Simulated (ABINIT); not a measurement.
## Run report: P, phonon calculation (part 1 of 2)

- system: P (R-3m, 2 atoms in the cell)
- method: Kohn-Sham DFT of a periodic cell, PBEsol, PseudoDojo NC SR PBEsol v0.4.1 standard, no spin polarisation (ABINIT 10.8.3)

The structure derives from a Materials Project entry.

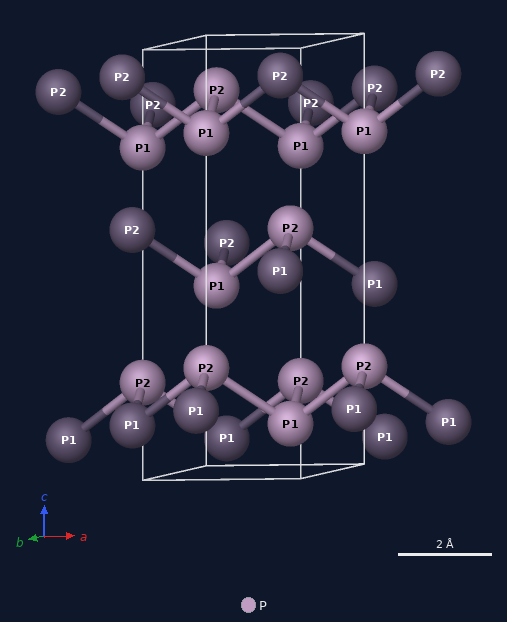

The input geometry (ball-and-stick view of the cell 3 times as large as that of the calculation, set on its symmetry axes, seen at an oblique angle; neighbours outside the cell are drawn fainter; atoms are numbered from 1 in the order of the input). Near neighbours in the crystal (not all of them lie inside the picture): P has 3 P at 2.29 Å.

Key numbers

- outcome: converged
- space group (tolerance 0.01 Å): R-3m (166)
- electrons treated: 10
- free energy: −376.7143 eV
- Fermi energy of the self-consistent step: 8.336 eV
- gap on the k-point mesh: none (metallic)
- pressure: −1.60 GPa
- largest force (length of the vector): 0.239 eV/Å
- hardware: 1 thread of Intel Xeon @ 2.50GHz (Skylake/Cascade Lake), 189 GiB of memory available, shared host

Points of doubt noted for this run: atoms not at rest; cutoff too low for stress; k mesh coarse for metal response.

The input
```
# Datasets
ndtset 2

# Pseudopotentials
pp_dirpath "./"
pseudos "P.upf"

# Structure
acell 3*1.0
rprim
     3.2611479528     1.8828246485     5.9142380806
    -3.2611479528     1.8828246485     5.9142380806
     0.0000000000    -3.7656492968     5.9142380806
ntypat 1
znucl 15
natom 2
typat 1 1
xred
   0.7729197500   0.7729197500   0.7729197500
   0.2270802500   0.2270802500   0.2270802500

# Plane-wave basis
ecut 18.0

# k points
ngkpt 8 8 8
nshiftk 1
shiftk 0.0 0.0 0.0

# Exchange and correlation
ixc -116133

# Bands and occupations
nband 13
occopt 3
tsmear 0.00183747

# SCF cycle
nstep 80

# Output
prteig 0
prtebands 0
prtwf 0
prtden 0
prtpot 0

# Dataset 1: ground state
kptopt1 1
tolvrs1 1.0e-15
prtwf1 1
tolwfr1 1.0e-14
nbdbuf1 4
nline1 6

# Dataset 2: response at q = 0 to atomic displacements
rfphon2 1
rfatpol2 1 2
rfdir2 1 1 1
getwfk2 1
kptopt2 2
nqpt2 1
qpt2 0.0 0.0 0.0
tolvrs2 1.0e-10
```

File mrgddb.in
```
merged_DDB
P
2
runo_DS1_DDB
runo_DS2_DDB
```

File anaddb.abi
```
ddb_filepath "merged_DDB"
output_file "anaddb.abo"
outdata_prefix "ana"
asr 1
chneut 0
dipdip 0
dieflag 0
enunit 0
eivec 1
nph1l 1
qph1l 0.0 0.0 0.0 1.0
```

Command:
```bash
abinit run.abi > log 2>&1
mrgddb < mrgddb.in > mrgddb.log 2>&1
anaddb anaddb.abi > anaddb.log 2>&1
```

Output
```
.Version 10.8.3 of ABINIT
 DATASET    1 : space group R-3 m (#166); Bravais hR (rhombohedral)
================================================================================
 Values of the parameters that define the memory need for DATASET  1.
     intxc =       0    ionmov =       0      iscf =       7    lmnmax =       6
     lnmax =       6     mgfft =      30  mpssoang =       3    mqgrid =    3001
     natom =       2  nloc_mem =       1    nspden =       1   nspinor =       1
    nsppol =       1      nsym =      12    n1xccc =    2501    ntypat =       1
    occopt =       3   xclevel =       2
       mpw =         806          nfft =       27000          nkpt =          65
================================================================================
================================================================================

 DATASET    2 : space group R-3 m (#166); Bravais hR (rhombohedral)
================================================================================
 Values of the parameters that define the memory need for DATASET  2 (RF).
     intxc =       0      iscf =       7    lmnmax =       6     lnmax =       6
     mgfft =      30  mpssoang =       3    mqgrid =    3001     natom =       2
  nloc_mem =       1    nspden =       1   nspinor =       1    nsppol =       1
      nsym =      12    n1xccc =    2501    ntypat =       1    occopt =       3
   xclevel =       2
      nfft =       27000          nkpt =         260
================================================================================
================================================================================

--------------------------------------------------------------------------------
------------- Echo of variables that govern the present computation ------------
--------------------------------------------------------------------------------
 -outvars: echo values of preprocessed input variables --------
            acell      1.0000000000E+00  1.0000000000E+00  1.0000000000E+00 Bohr
              amu      3.09737620E+01
             ecut      1.80000000E+01 Hartree
           getwfk1          0
           getwfk2          1
                       outvar_i_n : Printing only first  50 k-points.
              ixc     -116133
           jdtset        1    2
                       outvar_i_n : Printing only first  50 k-points.
           kptopt1          1
           kptopt2          2
         kptrlatt        8    0    0      0    8    0      0    0    8
          kptrlen      5.21783672E+01
            natom           2
            nband1         13
            nband2         13
           nbdbuf1          4
           nbdbuf2          2
           ndtset           2
            ngfft          30      30      30
             nkpt1         65
             nkpt2        260
            nline1          6
            nline2          4
             nqpt1          0
             nqpt2          1
            nstep          80
             nsym          12
           ntypat           1
                       prtocc : prtvol=0, do not print more k-points.
                       prtocc : prtvol=0, do not print more k-points.
           occopt           3
        optdriver1          0
        optdriver2          1
           prtden           0
        prtebands           0
           prteig           0
            prtwf1          1
            prtwf2          0
           rfphon1          0
           rfphon2          1
            rprim      3.2611479528E+00  1.8828246485E+00  5.9142380806E+00
                      -3.2611479528E+00  1.8828246485E+00  5.9142380806E+00
                       0.0000000000E+00 -3.7656492968E+00  5.9142380806E+00
          spgroup         166
           tolvrs1     1.00000000E-15
           tolvrs2     1.00000000E-10
           tolwfr1     1.00000000E-14
           tolwfr2     0.00000000E+00
           tsmear      1.83747000E-03 Hartree
            typat      1  1
                       outvars : Printing only first  50 k-points.
           xangst      3.9066280955E-17  8.1802566152E-11  7.2569744727E+00
                       2.4708268800E-18  2.4033185350E-11  2.1320655573E+00
            xcart      7.3824571763E-17  1.5458444642E-10  1.3713694256E+01
                       4.6691861078E-18  4.5416138245E-11  4.0290199857E+00
             xred      7.7291975000E-01  7.7291975000E-01  7.7291975000E-01
                       2.2708025000E-01  2.2708025000E-01  2.2708025000E-01
            znucl       15.00000

================================================================================

 chkinp: Checking input parameters for consistency, jdtset=   1.

 chkinp: Checking input parameters for consistency, jdtset=   2.

================================================================================
== DATASET  1 ==================================================================

--- !DatasetInfo
iteration_state: {dtset: 1, }
dimensions: {natom: 2, nkpt: 65, mband: 13, nsppol: 1, nspinor: 1, nspden: 1, mpw: 806, }
cutoff_energies: {ecut:  18.0, pawecutdg:  -1.0, }
electrons: {nelect:   1.00000000E+01, charge:   0.00000000E+00, occopt:   3.00000000E+00, tsmear:   1.83747000E-03, }
meta: {optdriver: 0, ionmov: 0, optcell: 0, iscf: 7, paral_kgb: 0, }
...

 Real(R)+Recip(G) space primitive vectors, cartesian coordinates (Bohr,Bohr^-1):
 R(1)=  3.2611480  1.8828246  5.9142381  G(1)=  0.1533202  0.0885195  0.0563612
 R(2)= -3.2611480  1.8828246  5.9142381  G(2)= -0.1533202  0.0885195  0.0563612
 R(3)=  0.0000000 -3.7656493  5.9142381  G(3)=  0.0000000 -0.1770390  0.0563612
 Unit cell volume ucvol=  2.1788655E+02 bohr^3
 Angles (23,13,12)=  5.54369395E+01  5.54369395E+01  5.54369395E+01 degrees

 getcut: wavevector=  0.0000  0.0000  0.0000  ngfft=  30  30  30
         ecut(hartree)=     18.000   => boxcut(ratio)=   2.24297

 getcut : COMMENT -
  Note that boxcut > 2.2 ; recall that boxcut=Gcut(box)/Gcut(sphere) = 2
  is sufficient for exact treatment of convolution.
  Such a large boxcut is a waste : you could raise ecut
  e.g. ecut=   22.639081 Hartrees makes boxcut=2

--- Pseudopotential description ------------------------------------------------
- pspini: atom type   1  psp file is ./P.upf
  15.00000   5.00000  180301                  znucl, zion, pspdat
12 -116133 2 -1 1298                          pspcod,pspxc,lmax,lloc,mmax
     nproj     2     2     2

   1.46244183E+02                                ecore*ucvol(ha*bohr**3)
--------------------------------------------------------------------------------

================================================================================

--- !BeginCycle
iteration_state: {dtset: 1, }
solver: {iscf: 7, nstep: 80, nline: 6, wfoptalg: 0, }
tolerances: {tolwfr: 1.00E-14, tolvrs: 1.00E-15, }
...

     iter   Etot(hartree)      deltaE(h)  residm     vres2
 ETOT  1  -13.837729899899    -1.384E+01 1.107E-02 9.380E-01
 ETOT  2  -13.843993777279    -6.264E-03 4.474E-08 1.007E-02
 ETOT  3  -13.843995768717    -1.991E-06 9.010E-08 1.628E-04
 ETOT  4  -13.843995791341    -2.262E-08 1.630E-09 6.017E-06
 ETOT  5  -13.843995792137    -7.964E-10 7.379E-11 1.733E-07
 ETOT  6  -13.843995792167    -2.943E-11 3.141E-12 2.337E-09
 ETOT  7  -13.843995792167    -3.251E-13 1.621E-14 6.103E-11
 ETOT  8  -13.843995792167     7.816E-14 6.816E-15 8.234E-13
 ETOT  9  -13.843995792167    -1.172E-13 6.749E-15 5.326E-15
 ETOT 10  -13.843995792167     1.776E-14 6.765E-15 5.064E-17

 At SCF step   10  max residual=  6.77E-15 < tolwfr=  1.00E-14 AND vres2   =  5.06E-17 < tolvrs=  1.00E-15 =>converged.

 Cartesian components of stress tensor (hartree/bohr^3)
  sigma(1 1)=  4.06283145E-05  sigma(3 2)= -3.51817966E-14
  sigma(2 2)=  4.06283145E-05  sigma(3 1)=  0.00000000E+00
  sigma(3 3)=  8.15129892E-05  sigma(2 1)=  0.00000000E+00

--- !ResultsGS
iteration_state: {dtset: 1, }
comment   : Summary of ground state results
lattice_vectors:
- [  3.2611480,   1.8828246,   5.9142381, ]
- [ -3.2611480,   1.8828246,   5.9142381, ]
- [  0.0000000,  -3.7656493,   5.9142381, ]
lattice_lengths: [   7.01130,    7.01130,    7.01130, ]
lattice_angles: [ 55.437,  55.437,  55.437, ] # degrees, (23, 13, 12)
lattice_volume:   2.1788655E+02
convergence: {deltae:  1.776E-14, res2:  5.064E-17, residm:  6.765E-15, diffor: null, }
etotal    :  -1.38439958E+01
entropy   :   0.00000000E+00
fermie    :   3.06325786E-01
cartesian_stress_tensor: # hartree/bohr^3
- [  4.06283145E-05,   0.00000000E+00,   0.00000000E+00, ]
- [  0.00000000E+00,   4.06283145E-05,  -3.51817966E-14, ]
- [  0.00000000E+00,  -3.51817966E-14,   8.15129892E-05, ]
pressure_GPa:  -1.5963E+00
xred      :
- [  7.7292E-01,   7.7292E-01,   7.7292E-01,  P]
- [  2.2708E-01,   2.2708E-01,   2.2708E-01,  P]
cartesian_forces: # hartree/bohr
- [ -8.50048862E-19,   5.26614301E-19,  -4.64971900E-03, ]
- [  8.50048862E-19,  -5.26614301E-19,   4.64971900E-03, ]
force_length_stats: {min:   4.64971900E-03, max:   4.64971900E-03, mean:   4.64971900E-03, }
...

 Integrated electronic density in atomic spheres:
 ------------------------------------------------
 Atom  Sphere_radius  Integrated_density
    1        2.00000          2.73523838
    2        2.00000          2.73523838
================================================================================

 ----iterations are completed or convergence reached----

 Mean square residual over all n,k,spin=   14.998E-16; max=  67.654E-16
 reduced coordinates (array xred) for    2 atoms
       0.772919750000      0.772919750000      0.772919750000
       0.227080250000      0.227080250000      0.227080250000
 rms dE/dt=  2.7500E-02; max dE/dt=  2.7500E-02; dE/dt below (all hartree)
    1       0.027499545183      0.027499545183      0.027499545183
    2      -0.027499545183     -0.027499545183     -0.027499545183

 cartesian coordinates (angstrom) at end:
    1      0.00000000000000     0.00000000008180     7.25697447269283
    2      0.00000000000000     0.00000000002403     2.13206555726220

 cartesian forces (hartree/bohr) at end:
    1     -0.00000000000000     0.00000000000000    -0.00464971900151
    2      0.00000000000000    -0.00000000000000     0.00464971900151
 frms,max,avg= 2.6845165E-03 4.6497190E-03   0.000E+00  0.000E+00  0.000E+00 h/b
```
